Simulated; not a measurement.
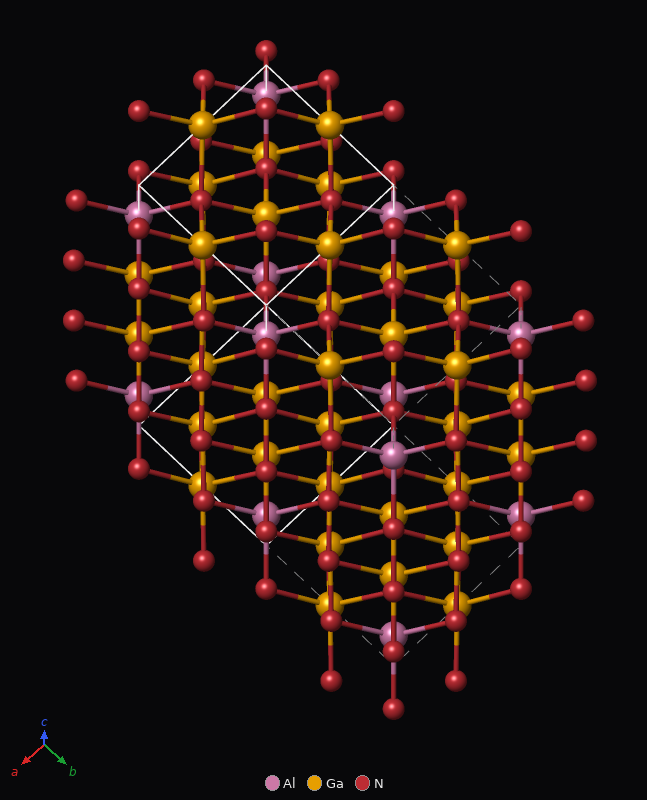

Ball-and-stick drawing of the structure, looking along [111]. A block of 1×2×1 cells is shown, with one conventional unit cell in solid outline. Some atoms of the next cells are drawn as well.

Cell parameters: a = 4.465 Å, b = 4.465 Å, c = 17.861 Å, α = 90.00°, β = 90.00°, γ = 90.00°.

The composition is AlGa$_{3}$N$_{4}$.

Question: Which Bravais lattice does it have?

Answer: Body-centred tetragonal.

Question: What surrounds each Ga atom?

Answer: Each Ga has four N in a tetrahedral arrangement at about 1.9 Å.

Question: What are the neighbours of N?

Answer: Three Ga and one Al in a tetrahedral arrangement (about 1.9 Å to Ga, 1.9 Å to Al).

Question: Describe the bonded network.

Answer: The bonds build a three-dimensional framework.

Starting structure: a structure listed in the Materials Project. The cell was then strained or its atoms displaced on purpose. The program was used for an electronic-structure calculation on it.

The r2SCAN single point behind this (16 atoms in its input) took 28 s (wall time) on 2 threads of Intel Xeon Platinum 8259CL (Skylake/Cascade Lake), with a peak memory of 0.98 GiB. The host was shared, so the time is rough. The program was a development build.
